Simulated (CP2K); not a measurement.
# Al2Pt (Fm-3m) in CP2K: reference runs, part 2 of 2

CP2K 2026.2. The steps go on from the part before.

### Step 3. Single point, PBE (atoms moved at random, drawn with an rms of 0.05 Å)

Contents of al2pt_scf.inp:

```
&GLOBAL
  PROJECT al2pt_scf
  RUN_TYPE ENERGY_FORCE
  PRINT_LEVEL LOW
&END GLOBAL
&FORCE_EVAL
  METHOD QS
  STRESS_TENSOR ANALYTICAL
  &DFT
    BASIS_SET_FILE_NAME BASIS_MOLOPT_UZH
    POTENTIAL_FILE_NAME POTENTIAL_UZH
    &MGRID
      CUTOFF 450
      REL_CUTOFF 60
      NGRIDS 5
    &END MGRID
    &QS
      METHOD GPW
      EPS_DEFAULT 1.0E-10
    &END QS
    &KPOINTS
      SCHEME MONKHORST-PACK 8 8 8
      GAMMA_CENTERED T
      SYMMETRY T
      SYMMETRY_BACKEND SPGLIB
    &END KPOINTS
    &SCF
      SCF_GUESS ATOMIC
      EPS_SCF 1.0E-6
      MAX_SCF 100
      ADDED_MOS 15
      CHOLESKY OFF
      EPS_EIGVAL 1.0E-7
      &DIAGONALIZATION ON
        ALGORITHM STANDARD
      &END DIAGONALIZATION
      &MIXING ON
        METHOD BROYDEN_MIXING
        ALPHA 0.4
        BETA 1.5
        NBUFFER 8
      &END MIXING
      &SMEAR ON
        METHOD FERMI_DIRAC
        ELECTRONIC_TEMPERATURE 580.23
      &END SMEAR
    &END SCF
    &XC
      &XC_FUNCTIONAL PBE
      &END XC_FUNCTIONAL
    &END XC
    &PRINT
      &KPOINTS ON
      &END KPOINTS
      &MULLIKEN ON
      &END MULLIKEN
      &MO ON
        ENERGIES T
        OCCUPATION_NUMBERS T
        &EACH
          QS_SCF 0
        &END EACH
        ADD_LAST NUMERIC
      &END MO
      &LOWDIN ON
      &END LOWDIN
      &HIRSHFELD ON
        SHAPE_FUNCTION DENSITY
      &END HIRSHFELD
      &E_DENSITY_CUBE ON
        STRIDE 1
      &END E_DENSITY_CUBE
      &V_HARTREE_CUBE ON
        STRIDE 1
      &END V_HARTREE_CUBE
      &ELF_CUBE ON
        STRIDE 1
      &END ELF_CUBE
    &END PRINT
  &END DFT
  &SUBSYS
    &CELL
      A 4.1790010768 0.0000000000 0.0000000000
      B 2.0895005384 3.6191210950 0.0000000000
      C 2.0895005384 1.2063736983 3.4121400909
      PERIODIC XYZ
    &END CELL
    &COORD
      SCALED
      Pt  0.0117280000 -0.0150500000 -0.0056400000
      Al  0.7540240000 0.7533590000 0.7435730000
      Al  0.2510320000 0.2488130000 0.2564700000
    &END COORD
    &KIND Pt
      BASIS_SET TZVP-MOLOPT-PBE-GTH-q18
      POTENTIAL GTH-PBE-q18
    &END KIND
    &KIND Al
      BASIS_SET TZVP-MOLOPT-PBE-GTH-q3
      POTENTIAL GTH-PBE-q3
    &END KIND
    &PRINT
      &ATOMIC_COORDINATES ON
      &END ATOMIC_COORDINATES
      &CELL ON
      &END CELL
    &END PRINT
  &END SUBSYS
  &PRINT
    &FORCES ON
    &END FORCES
    &STRESS_TENSOR ON
    &END STRESS_TENSOR
  &END PRINT
&END FORCE_EVAL
```

Potentials or basis: POTENTIAL_UZH Pt GTH-PBE-q18, Al GTH-PBE-q3; TZVP-MOLOPT-PBE-GTH basis.

Launch:

```console
$ OMP_NUM_THREADS=1 cp2k.psmp -i al2pt_scf.inp -o al2pt_scf.out
```

al2pt_scf.out:

```text

 CP2K| version string:                                       CP2K version 2026.2
 CP2K| Input file name                                             al2pt_scf.inp

 GLOBAL| Force Environment number                                              1
 GLOBAL| Basis set file name                                    BASIS_MOLOPT_UZH
 GLOBAL| Potential file name                                       POTENTIAL_UZH
 GLOBAL| MM Potential file name                                     MM_POTENTIAL
 GLOBAL| Coordinate file name                                      __STD_INPUT__
 GLOBAL| Method name                                                        CP2K
 GLOBAL| Project name                                                  al2pt_scf
 GLOBAL| Run type                                                   ENERGY_FORCE
 GLOBAL| FFT library                                                       FFTW3
[... 6 lines left out ...]
 GLOBAL| Total number of message passing processes                             1
 GLOBAL| Number of threads for this process                                    1
 GLOBAL| CPU model name                                                  UNKNOWN

 CELL| Volume [angstrom^3]:                                            51.606268
 CELL| Vector a [angstrom]:       4.179     0.000     0.000   |a| =     4.179001
 CELL| Vector b [angstrom]:       2.090     3.619     0.000   |b| =     4.179001
 CELL| Vector c [angstrom]:       2.090     1.206     3.412   |c| =     4.179001
 CELL| Angle (b,c), alpha [degree]:                                    60.000000
 CELL| Angle (a,c), beta  [degree]:                                    60.000000
 CELL| Angle (a,b), gamma [degree]:                                    60.000000
 CELL| Numerically orthorhombic:                                              NO
 CELL| Periodicity                                                           XYZ

 CELL_REF| Volume [angstrom^3]:                                        51.606268
 CELL_REF| Vector a [angstrom     4.179     0.000     0.000   |a| =     4.179001
 CELL_REF| Vector b [angstrom     2.090     3.619     0.000   |b| =     4.179001
 CELL_REF| Vector c [angstrom     2.090     1.206     3.412   |c| =     4.179001
 CELL_REF| Angle (b,c), alpha [degree]:                                60.000000
 CELL_REF| Angle (a,c), beta  [degree]:                                60.000000
 CELL_REF| Angle (a,b), gamma [degree]:                                60.000000
 CELL_REF| Numerically orthorhombic:                                          NO
 CELL_REF| Periodicity                                                       XYZ
[... 9 lines left out ...]
 TOTAL NUMBERS AND MAXIMUM NUMBERS

  Total number of            - Atomic kinds:                                   2
                             - Atoms:                                          3
                             - Shell sets:                                     3
                             - Shells:                                        25
                             - Primitive Cartesian functions:                 14
                             - Cartesian basis functions:                     77
                             - Spherical basis functions:                     69

  Maximum angular momentum of- Orbital basis functions:                        3
                             - Local part of the GTH pseudopotential:          2
                             - Non-local part of the GTH pseudopotential:      5

 MODULE QUICKSTEP: ATOMIC COORDINATES IN ANGSTROM

   Atom Kind Element         X             Y             Z       Z(eff)     Mass
      1    1 Pt   78      0.005780     -0.061272     -0.019244  18.0000 195.0840
      2    2 Al   13      6.278907      3.623524      2.537175   3.0000  26.9815
      3    2 Al   13      2.104852      1.209883      0.875112   3.0000  26.9815

 SCF PARAMETERS         Density guess:                                    ATOMIC
                        --------------------------------------------------------
                        max_scf:                                             100
[... 7 lines left out ...]
                        --------------------------------------------------------
                        level_shift [a.u.]:                             0.000000
                        added MOs                                        15    0
                        --------------------------------------------------------
[... 105 lines left out ...]
  Exchange-correlation energy:                                -13.37538473273549
  Electronic entropic energy:                                  -0.00046034087547
  Fermi energy:                                                 0.31744603852437

  Total energy:                                              -124.44834396613615
  Total energy (extrapolated to T->0):                       -124.44811379569842

 MO| EIGENVALUES AND OCCUPATION NUMBERS FOR K POINT 1
 MO|
 MO|  Index      Eigenvalue [a.u.]        Eigenvalue [eV]             Occupation
 MO|      1              -3.306875             -89.984647               2.000000
 MO|      2              -1.642839             -44.703916               2.000000
 MO|      3              -1.642093             -44.683636               2.000000
 MO|      4              -1.642014             -44.681465               2.000000
 MO|      5               0.005219               0.142013               2.000000
 MO|      6               0.104492               2.843366               2.000000
[... 184 lines left out ...]
 MO|     26               1.029108              28.003449               0.000000
 MO|     27               1.033728              28.129180               0.000000
 MO| Sum:                                                              25.999977
 MO| E(Fermi):            0.317446 a.u.          8.638146 eV
 MO| Band gap:            0.051521 a.u.          1.401970 eV

 MO| EIGENVALUES AND OCCUPATION NUMBERS FOR K POINT 7
 MO|
 MO|  Index      Eigenvalue [a.u.]        Eigenvalue [eV]             Occupation
 MO|      1              -3.306877             -89.984690               2.000000
 MO|      2              -1.642867             -44.704681               2.000000
 MO|      3              -1.642098             -44.683749               2.000000
 MO|      4              -1.642018             -44.681586               2.000000
 MO|      5               0.051965               1.414039               2.000000
 MO|      6               0.098324               2.675519               2.000000
[... 250 lines left out ...]
 MO|     26               1.019019              27.728924               0.000000
 MO|     27               1.031435              28.066769               0.000000
 MO| Sum:                                                              25.999985
 MO| E(Fermi):            0.317446 a.u.          8.638146 eV
 MO| Band gap:            0.048963 a.u.          1.332356 eV

 [... the levels of further k-points ...]

 The electron density is written in Cube    file format to the file:

 al2pt_scf-ELECTRON_DENSITY-1_0.cube

 !-----------------------------------------------------------------------------!
                     Mulliken Population Analysis

 #  Atom  Element  Kind  Atomic population                           Net charge
       1     Pt       1         18.686041                             -0.686041
       2     Al       2          2.656989                              0.343011
       3     Al       2          2.656970                              0.343030
 # Total charge                             24.000000                 -0.000000

 !-----------------------------------------------------------------------------!

 !-----------------------------------------------------------------------------!
                           Hirshfeld Charges

  #Atom  Element  Kind  Ref Charge     Population                    Net charge
      1       Pt     1      18.000         18.061                        -0.061
      2       Al     2       3.000          2.969                         0.031
      3       Al     2       3.000          2.969                         0.031

  Total Charge                                                           -0.000
 !-----------------------------------------------------------------------------!

 LOWDIN POPULATION ANALYSIS

 #  Atom  Element  Kind  Atomic population                           Net charge
       1     Pt       1         19.330239                             -1.330239
       2     Al       2          2.334616                              0.665384
       3     Al       2          2.335146                              0.664854
 # Total charge                             24.000000                 -0.000000

               ----- ELF is computed on the real space grid -----

 ELF is written in Cube    file format to the file:

 al2pt_scf-ELF_S1-1_0.cube

 ENERGY| Total FORCE_EVAL ( QS ) energy [hartree]           -124.448344002641846

 FORCES| Atomic forces [hartree/bohr]
 FORCES|   Atom     x               y               z               |f|
 FORCES|      1  1.10065725E-03  1.08951137E-02  3.69284398E-03   1.15564720E-02
 FORCES|      2 -2.97902819E-04 -5.21307649E-03  1.66189515E-03   5.47967225E-03
 FORCES|      3 -8.00317539E-04 -5.68532731E-03 -5.35118713E-03   7.84848128E-03
 FORCES| Sum     2.43689228E-06 -3.29007325E-06  3.55199580E-06
 FORCES| Total atomic force                                       5.42030444E-06

 STRESS| Analytical stress tensor [bar]
 STRESS|                        x                   y                   z
 STRESS|      x        1.98199334225E+04  -7.97829949578E+02  -3.90653248085E+02
 STRESS|      y       -7.97829949578E+02   1.99947390033E+04  -1.25810340373E+03
 STRESS|      z       -3.90653248085E+02  -1.25810340373E+03   3.87594061336E+04
 STRESS| 1/3 Trace                                             2.61913595198E+04
 STRESS| Determinant                                           1.53002567059E+13

 STRESS| Eigenvectors and eigenvalues of the analytical stress tensor [bar]
 STRESS|                        1                   2                   3
 STRESS| Eigenvalues   1.90389949300E+04   2.06857350915E+04   3.88493485378E+04
 STRESS|      x           0.727482668283     -0.685897160590     -0.017721524853
 STRESS|      y           0.683667918111      0.726818897867     -0.065821481675
 STRESS|      z           0.058027106548      0.035768349117      0.997674034997
```

It took 1.7 min on 1 thread of Arm Neoverse V2, shared host; peak memory 0.44 GiB.

Results:

* Free energy: -3386.4117 eV
* Pressure: 2.6 GPa
* Largest force: 0.594 eV/Å
* Band gap on the k mesh: none (metal or under the smearing width)
* Mulliken charges: Pt -0.69; Al +0.34 e
* Hirshfeld charges: Pt -0.06; Al +0.03 e

Forces on the atoms (eV/Å):
```
Pt   0.057  0.560  0.190
Al  -0.015 -0.268  0.085
Al  -0.041 -0.292 -0.275
```

Levels at points of the mesh, in eV from the Fermi level:
```tsv
k point	band 10	band 11	band 12	band 13	band 14	band 15
(0.00, 0.00, 0.00)	-3.64	2.94	3.80	3.87	3.88	5.50
(0.00, 0.00, 0.50)	-3.44	-3.43	0.98	1.01	3.91	5.26
(0.00, 0.50, 0.00)	-3.42	-3.39	0.98	1.13	3.86	5.17
(0.00, 0.50, 0.50)	-3.35	-3.13	-1.58	-1.58	3.19	3.51
(0.50, 0.00, 0.00)	-3.43	-3.39	0.98	1.13	3.85	5.20
(0.50, 0.00, 0.50)	-3.38	-3.13	-1.59	-1.57	3.19	3.52
(0.50, 0.50, 0.00)	-3.37	-3.13	-1.59	-1.57	3.19	3.52
(0.50, 0.50, 0.50)	-3.42	-3.39	0.99	1.14	3.85	5.19
```

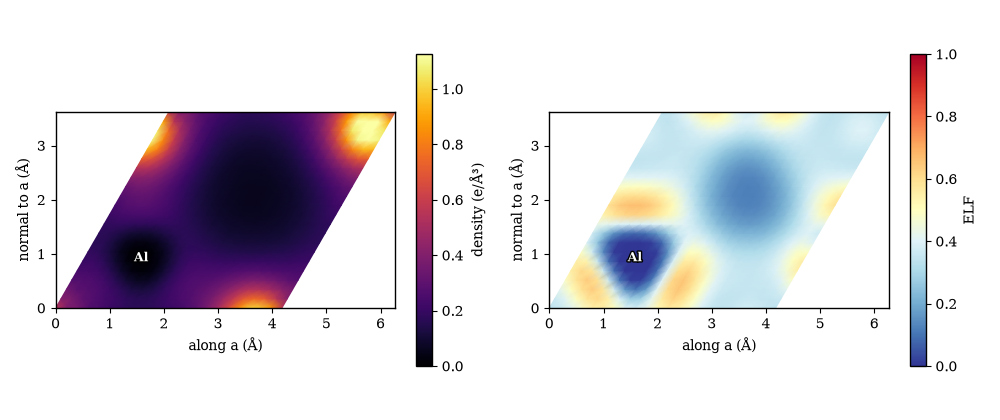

Density (left) and ELF (right) in the ac plane at y = 0.249 (fractional), which holds Al. Only atoms in the plane are labelled; the density scale stops at 1.13 e/Å³.

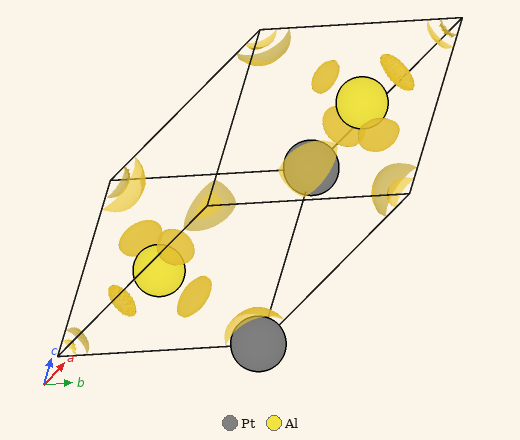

Surface of ELF = 0.65, just under the lower of the main maxima, in one cell; it is cut at the cell's faces.

The highest ELF values outside the cores: 0.71 on the Al–Pt line, 0.9 Å from Al.

Caveat: Mulliken charges move with the basis; the basis of atomic orbitals isn't converged, which shifts pressures, moduli and gaps. The run has no spin-orbit coupling, so splittings on Pt are missing.
